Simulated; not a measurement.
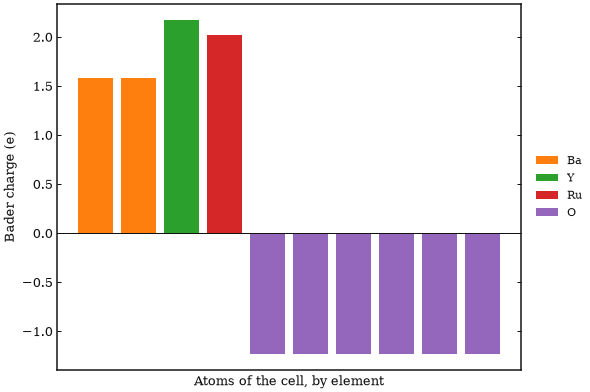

Bader charges of the atoms (positive: electrons lost).

Structure: Ba$_{2}$YRuO$_{6}$, space group Fm-3m (No. 225), 10 atoms in the cell, a database entry, rescaled; a = 5.95 Å, b = 5.95 Å, c = 5.95 Å, α = 60.00°, β = 60.00°, γ = 60.00°.

Computed with an electronic-structure code: DFT with r2SCAN, PAW plane waves, no spin polarisation, 7×7×7 k mesh, 500 eV cutoff, Fermi-Dirac smearing of 0.1 eV.

Question: What are the charges by element?

Answer: The Bader charges are Y +2.17 e, Ru +2.02 e, Ba +1.59 e and O −1.23 e. Summed over the cell, Ba gives up most (3.2 e) and O takes most (7.4 e).

Timing: the run behind this needed 2.2 min of wall time on one thread of Intel Xeon Platinum 8488C (Sapphire Rapids). Shared host; development build.
